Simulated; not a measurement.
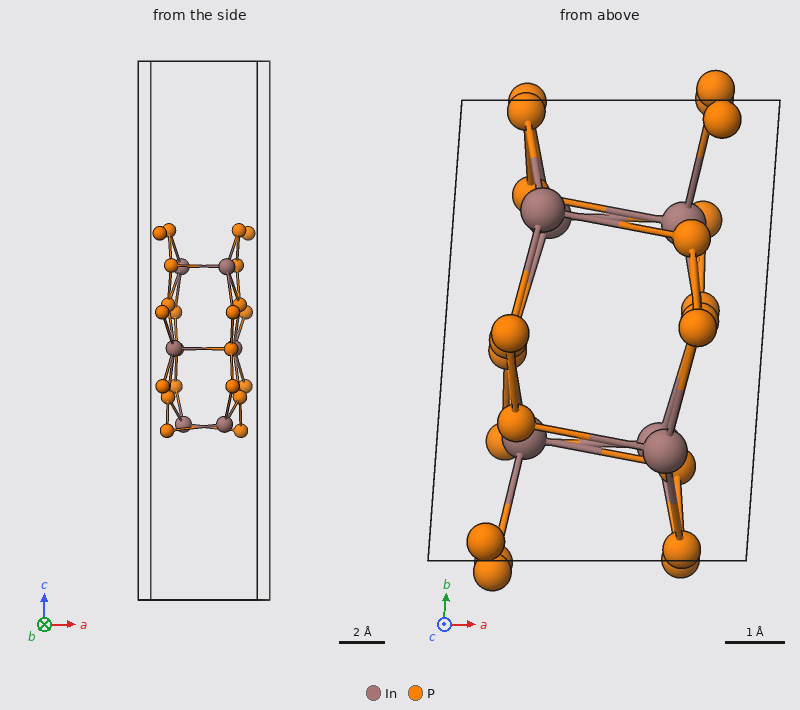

A ball-and-stick picture of a periodic slab, seen from the side and from above. The surface normal points up in side views; the box is the simulation cell.

The cell holds 6 In, 18 P. The slab was cut from bulk InP3 (R-3m).

**Which atoms form the outer planes?**

The top face ends in P, the bottom face in In and P. The faces differ, so the slab can carry a dipole.

**Read the thickness off the scale bar.**

About 9 Å from the lowest to the highest atom, with about 15 Å of vacuum to the next image.

**Which (hkl) is this?**

(1 1 0).

The numbers come from DFT PBEsol, scalar-relativistic, plane waves, PAW, using plane waves up to 420 eV, k-points on a 7×5×1 grid, Gaussian smearing of 0.1 eV, no spin polarisation.

**Estimate the work function for the two faces.**

5.09 eV at the top and 4.37 eV at the bottom.

The structure comes from a structure as deposited in the Crystallography Open Database, from which, or from its relaxed cell, a slab was cut. The atoms were relaxed in a fixed cell with DFT PBEsol, scalar-relativistic, plane waves, PAW.

Run time: the PBEsol relaxation behind this (24 atoms in its input) took 28 min on 2 threads of Intel Xeon Platinum 8259CL (Skylake/Cascade Lake), with a peak memory of 2.7 GiB. The host was shared with other jobs. The program was a development build.
